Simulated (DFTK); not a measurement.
# GaAs (F-43m) in DFTK: reference runs

Reference runs on GaAs: the cell as given.

Program: DFTK 0.8.2. These are calculated values, not measurements. Logs are shortened: lines on timing, memory, paths and dates and some standing lists are left out, and cuts for length are marked.

**Experimental background.**

“Evidence of valence band perturbations in GaAsN/GaAs(001): A combined variable-angle spectroscopic ellipsometry and modulated photoreflectance investigation”, 2008, arxiv:0805.2212 reports, for a bulk crystal of GaAs at 300 K: band gap 1.418 ± 0.005 eV (direct).

The runs below are set against these values where they give the same quantity.

## 1. The structure

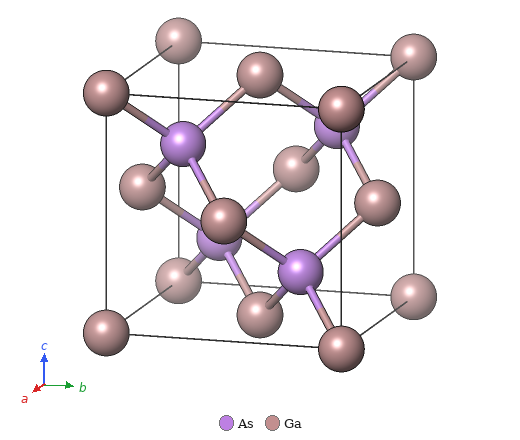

The structure, seen slightly off an axis (arsenic purple, gallium pink).

## 2. Single point, PBE

The input, run.jl:

```julia
using DFTK
using PseudoPotentialData
using Unitful, UnitfulAtomic
using LinearAlgebra, Printf
include("save.jl")
disable_threading()

# lattice vectors are the columns
lattice = austrip(1u"Å") * [           0.0        2.82685        2.82685;
                  2.82685            0.0        2.82685;
                  2.82685        2.82685            0.0]
symbols   = [:As, :Ga]
positions = [[0.75, 0.75, 0.75],
             [0.0, 0.0, 0.0]]
pseudopotentials = PseudoFamily("dojo.nc.sr.pbe.v0_4_1.standard.upf")
elements = Dict(s => ElementPsp(s, pseudopotentials) for s in unique(symbols))
atoms    = [elements[s] for s in symbols]

build_model(lattice, positions; symmetries=true) =
    model_DFT(lattice, atoms, positions;
              functionals=PBE(),
              temperature=austrip(0.05u"eV"),
              smearing=Smearing.FermiDirac(),
              symmetries)
Ecut  = 42.0  # hartree
kgrid = [8, 8, 8]
tol   = 1e-6
to_GPa = ustrip(uconvert(u"GPa", 1u"hartree/bohr^3"))

model = build_model(lattice, positions)
basis = PlaneWaveBasis(model; Ecut, kgrid)
display(basis)
scfres = self_consistent_field(basis;
                               tol,
                               nbandsalg=AdaptiveBands(model; n_bands_converge=19))
display(scfres.energies)
@printf "Fermi level: %.6f eV\n" ustrip(auconvert(u"eV", something(scfres.εF, NaN)))
forces = compute_forces_cart(scfres)
println("Forces (eV/Å)")
for (s, f) in zip(symbols, forces)
    @printf "%-3s %12.6f %12.6f %12.6f\n" s ustrip.(auconvert.(u"eV/Å", f))...
end
stress = compute_stresses_cart(scfres)
println("Stress (GPa)")
display(round.(stress * to_GPa; digits=4))
println("Levels at the first k-point (eV): ", round.(ustrip.(auconvert.(u"eV", scfres.eigenvalues[1][1:scfres.n_bands_converge])); digits=4))
save_scf!(scfres; forces, stress)
```

Potentials or basis: dojo.nc.sr.pbe.v0_4_1.standard.upf (PBE).

Command:

```sh
$ julia --threads=1 run.jl  # save.jl only writes the numbers to a file and isn't shown; printed stress counts tension as positive; times include loading and compiling
```

The program printed:

```text
PlaneWaveBasis discretization:

    Ecut                 : 42.0 Ha
    fft_size             : (48, 48, 48), 110592 total points
    kgrid                : MonkhorstPack([8, 8, 8])
    num.   red. kpoints  : 512
    num. irred. kpoints  : 43

    Discretized Model(gga_x_pbe+gga_c_pbe, 3D):
        lattice (in Bohr)    : [0         , 5.34197   , 5.34197   ]
                               [5.34197   , 0         , 5.34197   ]
                               [5.34197   , 5.34197   , 0         ]
        unit cell volume     : 304.88 Bohr³

        atoms                : AsGa
        pseudopot. family    : PseudoFamily("dojo.nc.sr.pbe.v0_4_1.standard.upf")

        num. electrons       : 28
        spin polarization    : none
        temperature          : 0.0018375 Ha
        smearing             : DFTK.Smearing.FermiDirac()

        terms                : Kinetic()
                               AtomicLocal()
                               AtomicNonlocal()
                               Ewald(nothing)
                               PspCorrection()
                               Hartree()
                               Xc(gga_x_pbe, gga_c_pbe)
                               Entropy()
n     Energy            log10(ΔE)   log10(Δρ)   Diag   Δtime
---   ---------------   ---------   ---------   ----   ------
  1   -182.5572006221                   -0.97    4.7    13.1s
  2   -182.5637757268       -2.18       -1.48    1.1    5.91s
  3   -182.5643833084       -3.22       -1.80    2.3    8.34s
  4   -182.5643931291       -5.01       -1.98    2.0    6.74s
  5   -182.5644337463       -4.39       -3.03    1.1    5.80s
  6   -182.5644364532       -5.57       -3.02    3.1    8.44s
  7   -182.5644368564       -6.39       -3.49    1.0    6.21s
  8   -182.5644369555       -7.00       -4.25    2.0    6.90s
  9   -182.5644369570       -8.84       -4.45    2.0    7.60s
 10   -182.5644369576       -9.18       -5.57    2.0    7.03s
 11   -182.5644369576      -11.01       -5.53    2.7    8.94s
 12   -182.5644369576      -11.47       -6.10    1.2    5.34s
Energy breakdown (in Ha):
    Kinetic             138.9011527
    AtomicLocal         -149.3815551
    AtomicNonlocal      -90.4703261
    Ewald               -99.1764169
    PspCorrection       4.9228032
    Hartree             57.3607003
    Xc                  -44.7207941
    Entropy             -0.0000009

    total               -182.564436957629
Fermi level: 4.303352 eV
Forces (eV/Å)
As     -0.000000    -0.000000    -0.000000
Ga     -0.000000    -0.000000    -0.000000
Stress (GPa)
3×3 StaticArraysCore.SMatrix{3, 3, Float64, 9} with indices SOneTo(3)×SOneTo(3):
 -3.3855   0.0      0.0
  0.0     -3.3855   0.0
  0.0      0.0     -3.3855
Levels at the first k-point (eV): [-31.197, -31.197, -31.197, -31.1875, -31.1875, -10.7972, -10.7972, -10.7972, -10.7198, -10.7198, -8.7105, 4.0163, 4.0163, 4.0163, 4.532, 7.7603, 7.7603, 7.7603, 11.6219]
```

It took 3 min on 1 thread of Intel Xeon Platinum 8488C (Sapphire Rapids), shared host; peak memory 1.9 GiB.

Results:

- Free energy: -4967.8314 eV
- Pressure: 3.4 GPa
- Band gap on the k mesh: 0.52 eV, direct

Levels at points of the mesh, in eV from the valence-band top:
| k point | band 11 | band 12 | band 13 | band 14 | band 15 | band 16 | band 17 | band 18 |
| --- | --- | --- | --- | --- | --- | --- | --- | --- |
| (0.00, 0.00, 0.00) | -12.73 | 0.00 | 0.00 | 0.00 | 0.52 | 3.74 | 3.74 | 3.74 |
| (-0.50, 0.00, 0.00) | -10.97 | -6.63 | -1.14 | -1.14 | 1.00 | 4.65 | 4.65 | 7.77 |
| (-0.50, -0.50, 0.00) | -10.23 | -6.81 | -2.67 | -2.67 | 1.47 | 1.66 | 10.18 | 10.18 |

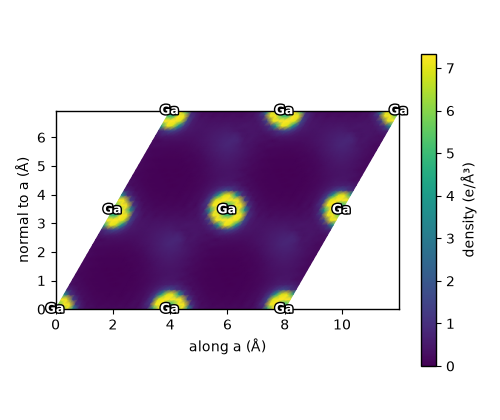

Electron density as the program wrote it (valence pseudo-density) in the ac plane at y = 0.000 (fractional), which holds Ga.

## 3. Against experiment

Step 2. Measured gap of GaAs: 1.418 eV (direct; 300 K; “Evidence of valence band perturbations in GaAsN/GaAs(001): A combined variable-angle spectroscopic ellipsometry and modulated photoreflectance investigation”, 2008, arxiv:0805.2212). This calculation gives 0.52 eV (-0.90 eV). Spin-orbit coupling on As, Ga is left out. The value is that of PBE on a finite k mesh, which can miss the band edges, without temperature or zero-point motion. Semilocal functionals fall short of measured gaps as a rule.
